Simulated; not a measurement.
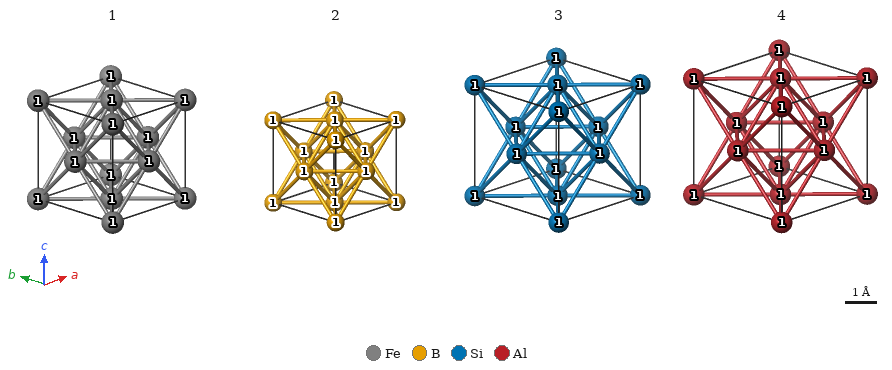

One structure type (space group Fm-3m for the parent) with different elements on its sites, each relaxed in cell and atoms to zero pressure (within 0.1 GPa). The picture is a ball-and-stick view of the conventional cell (4 times the calculation's cell), seen from a free direction. Lengths and directions refer to the drawn axes.

Computed with DFT PBEsol, scalar-relativistic, plane waves, PAW. Set-up: plane-wave cutoff 420 eV; occupations gaussian; smearing width 0.1 eV. The k-mesh is chosen for each cell (20×20×20, 24×24×24, 18×18×18). Spin polarisation is switched on in some of the runs only.

**Give the formulas, and rank the crystals by volume per atom, smallest first.**

2 = B (5.8 Å³), 1 = Fe (9.9 Å³), 3 = Si (14.1 Å³), 4 = Al (16.2 Å³).

Cost: 4 of the runs behind this (PBEsol cell relaxation) needed 3 to 8 s of wall time each, on one thread of Intel Xeon 6975P-C (Granite Rapids) or Intel Xeon Platinum 8488C (Sapphire Rapids). The hosts were shared, and the program was a development build.
